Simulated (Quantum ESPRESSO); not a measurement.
## MnH2O2: 7 runs along one coordinate

System: MnH2O2 (P-3m1, 5 atoms in the cell).
Method: Kohn-Sham DFT of a periodic cell, PBEsol, GBRV 1.5 PBEsol, spin-polarised (Quantum ESPRESSO 7.5).

The 7 runs differ only in the geometry, by an even scaling of the cell at fixed fractional positions. The structure derives from an entry of the Crystallography Open Database.

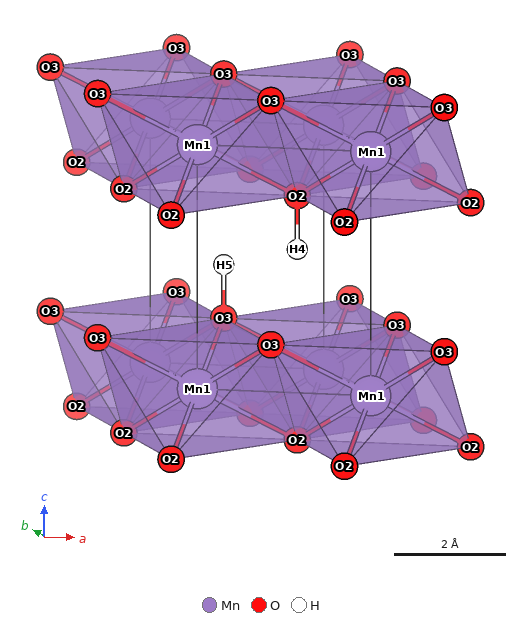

Figure 1. The structure of run 4 (polyhedral view of the cell of the calculation, seen slightly off an axis; polyhedra are completed across the faces of the cell; atoms are numbered from 1 in the order of the input).

**Input of run 4**
```
&CONTROL
  calculation = 'scf'
  prefix = 'pwscf'
  outdir = './tmp'
  pseudo_dir = './pseudo'
  tprnfor = .true.
  tstress = .true.
  disk_io = 'nowf'
/
&SYSTEM
  ibrav = 0
  nat = 5
  ntyp = 3
  ecutwfc = 45
  ecutrho = 360
  nbnd = 25
  occupations = 'smearing'
  smearing = 'fd'
  degauss = 0.00367493
  nspin = 2
  starting_magnetization(1) = 0.2667
  starting_magnetization(2) = 0
  starting_magnetization(3) = 0
/
&ELECTRONS
  conv_thr = 1d-09
  electron_maxstep = 120
  mixing_beta = 0.3
/
ATOMIC_SPECIES
Mn    54.9380 mn_pbesol_v1.5.uspp.F.UPF
O     15.9990 o_pbesol_v1.2.uspp.F.UPF
H      1.0080 h_pbesol_v1.4.uspp.F.UPF
CELL_PARAMETERS angstrom
   3.2500000000    0.0000000000    0.0000000000
  -1.6250000000    2.8145825623    0.0000000000
   0.0000000000    0.0000000000    4.4800000000
ATOMIC_POSITIONS crystal
Mn     0.0000000000    0.0000000000    0.0000000000
O      0.6666666667    0.3333333333    0.7740000000
O      0.3333333333    0.6666666667    0.2260000000
H      0.6666666667    0.3333333333    0.5540000000
H      0.3333333333    0.6666666667    0.4460000000
K_POINTS automatic
9 9 6 0 0 0
```

Command:
```bash
OMP_NUM_THREADS=1 mpirun -n 2 pw.x -nk 2 -in pw.in > pw.out
```

Run 6 differs from it as follows:
```diff
-   3.2500000000    0.0000000000    0.0000000000
-  -1.6250000000    2.8145825623    0.0000000000
-   0.0000000000    0.0000000000    4.4800000000
+   3.2927680624    0.0000000000    0.0000000000
+  -1.6463840312    2.8516207908    0.0000000000
+   0.0000000000    0.0000000000    4.5389541291
```

**Results, with one run withheld**

```tsv
run	volume per atom (Å³)	free energy per atom, from the lowest run given (meV)	pressure (GPa)
1	7.704	49.72	18.82
2	7.868	32.41	14.62
3	8.032	19.18	10.82
4	8.196	9.66	7.40
5	8.360	3.50	4.28
6	8.524	?	?
7	8.688	0.00	−1.09
```

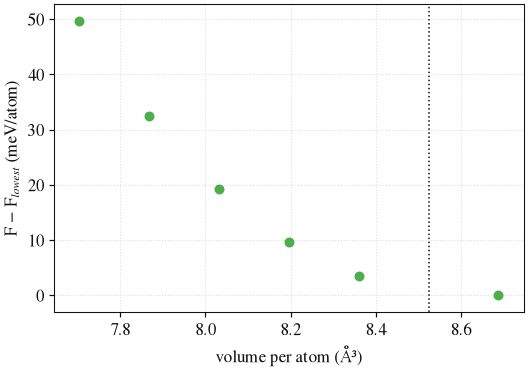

Figure 2. Free energy per atom of the runs given; the dotted line marks run 6.

What should run 6 give?

A cubic polynomial in V^(−2/3) (the Birch–Murnaghan form), fitted to the 6 runs given, misses them by under 0.01 meV per atom. With x = V^(−2/3) − 0.24731 Å⁻², it reads F = 13.023 + 2749.9 x + 1.4368e+05 x² + 36264 x³ (meV per atom). At run 6 it gives 0.37 meV per atom, and the run itself gives 0.36. The slope of the fit gives a pressure −dF/dV of 1.66 GPa there, and the run prints 1.46 GPa. The two needn't agree exactly: the fit is approximate, and the printed stress carries an error of its own. The fit has its minimum at 8.629 Å³ per atom, where V d²F/dV² gives 133 GPa. Cell shape and fractional positions are held, so this is the stiffness under even scaling; the relaxed bulk modulus wasn't computed and can be far lower in a crystal of layers, chains or molecules like this one.

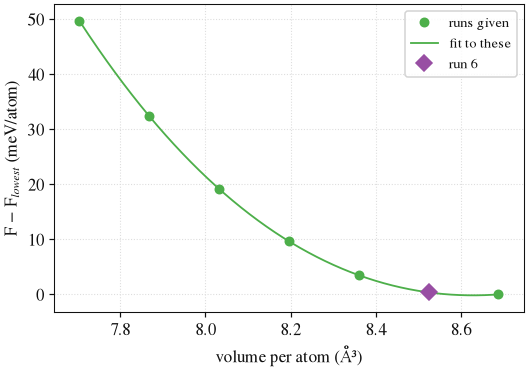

Figure 3. The fit and the withheld run.

**Some lines of the output (run 6)**
```
[...]
     total energy              =    -277.93947726 Ry
     total energy              =    -277.94112986 Ry
     total energy              =    -277.94139036 Ry
     total energy              =    -277.94140559 Ry
     total energy              =    -277.94141701 Ry
     total energy              =    -277.94141778 Ry
     total energy              =    -277.94141809 Ry
     total energy              =    -277.94141817 Ry
     total energy              =    -277.94141820 Ry
     the Fermi energy is     8.3861 ev
!    total energy              =    -277.94141823 Ry
     The total energy is F=E-TS. E is the sum of the following terms:
     Computing stress (Cartesian axis) and pressure
          total   stress  (Ry/bohr**3)                   (kbar)     P=       14.62
```

Notes on the run: negative rho.

Time and hardware: 7 timed runs behind this (PBEsol single point; inputs of 5 atoms) took 39 to 51 s of wall time each (median 51 s), on 2 MPI ranks of Arm Neoverse V1. The hosts were shared, so the times are rough.
